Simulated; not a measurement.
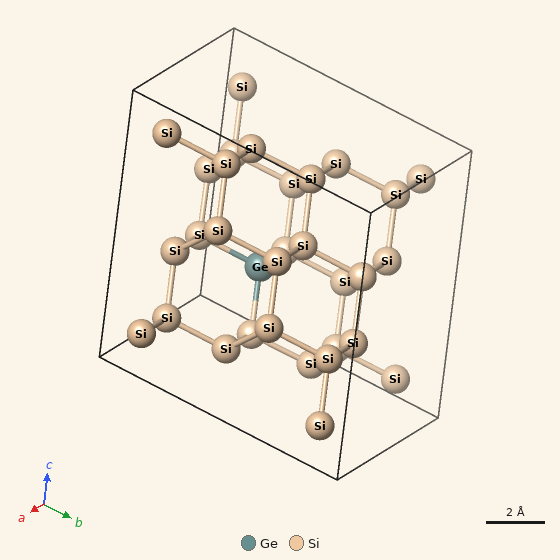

View slightly off an axis, drawn as a ball-and-stick model. The lines enclose the supercell; boundary atoms appear with their images. The host is Si, in a cell of 32 sites, and the cell carries a charge of +1.

**What imperfection does the supercell contain?**

Germanium on a silicon site (a substitutional impurity). It is bonded to four Si in a tetrahedral arrangement at about 2.4 Å.

Computational set-up: unnamed code, DFT PBEsol, scalar-relativistic, plane waves, PAW, 420 eV cutoff, a 3×3×3 k-point grid, Gaussian smearing of 0.02 eV, collinear spins.

**Is a magnetic moment found?**

No net moment in this solution; with an odd number of electrons that comes from partly filled bands.

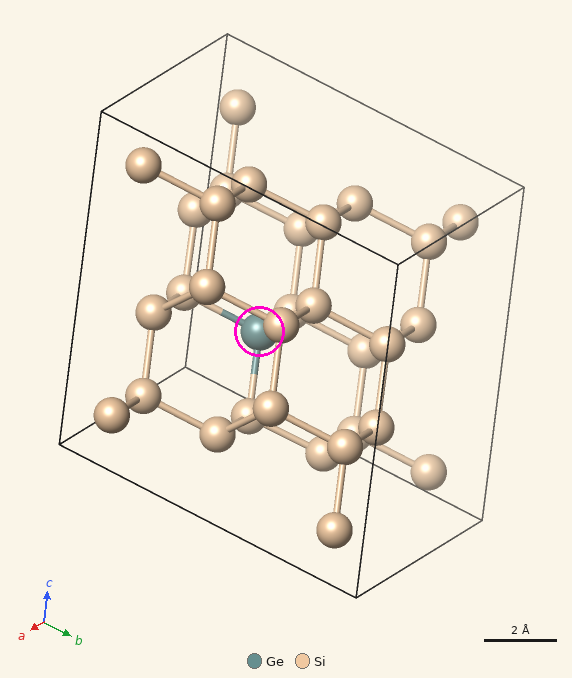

The same cell with a ring at the defect's site.

The atoms were relaxed in the host's cell with DFT PBEsol, scalar-relativistic, plane waves, PAW.

The PBEsol relaxation behind this (32 atoms in its input) took 4.9 min (wall time) on 4 threads of Arm Neoverse V2, with a peak memory of 2.5 GiB. The machine was shared, and the program was a development build.
